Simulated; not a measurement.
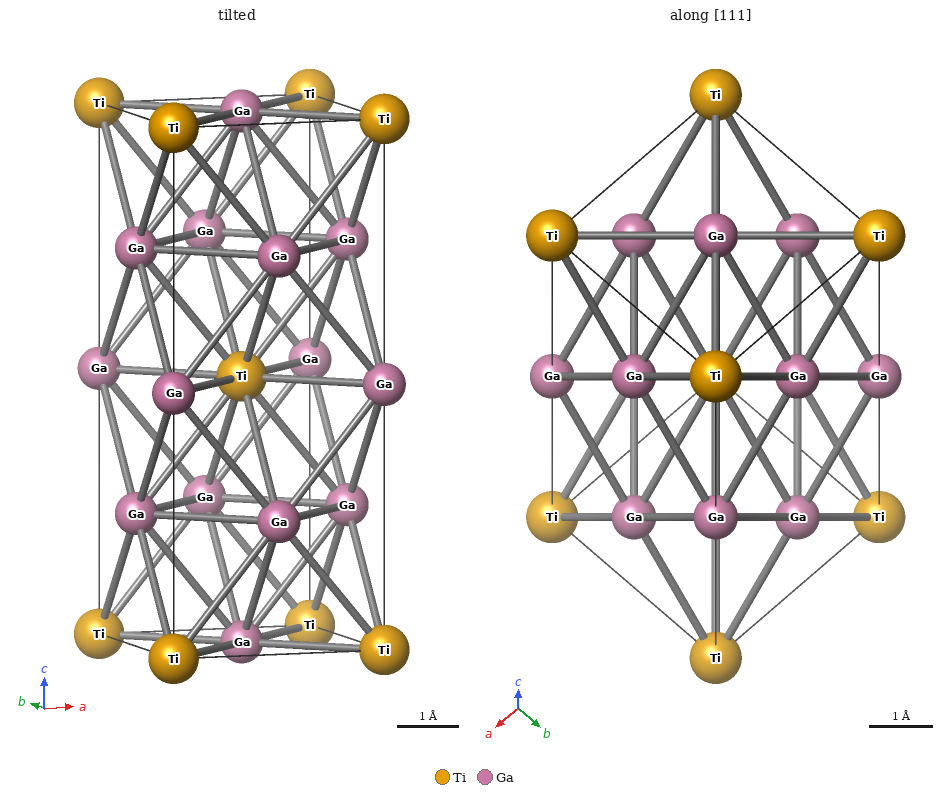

Ball-and-stick representation of a periodic structure, projected slightly off an axis and along [111]. The frame is the conventional unit cell; atoms at its boundary are shown with their periodic copies. Cell: a = 3.686 Å, b = 3.686 Å, c = 8.821 Å, α = 90.00°, β = 90.00°, γ = 90.00°.

Describe the arrangement of the atoms.

Formula: TiGa3. The lattice is body-centred tetragonal and the space group I4/mmm (No. 139). Counting shared atoms by their share gives 2 Ti, 6 Ga, or 8 atoms. Taking every contact within bonding distance, one finds Ti 12 and Ga 12.

Starting structure: a structure based on an entry of the Crystallography Open Database. It was relaxed with DFT r2SCAN, scalar-relativistic, plane waves, PAW under a constraint or pressure on the cell, so some stress remains.

At this level of theory the run's own cell isn't at rest (compressed, at 4 GPa), so its distances can differ from those at equilibrium, the more so the softer the solid.

The r2SCAN cell relaxation behind this (8 atoms in its input) took 1.9 min (wall time) on one thread of Intel Xeon 6975P-C (Granite Rapids), with a peak memory of 0.96 GiB. The host was shared with other jobs. The program was a development build.
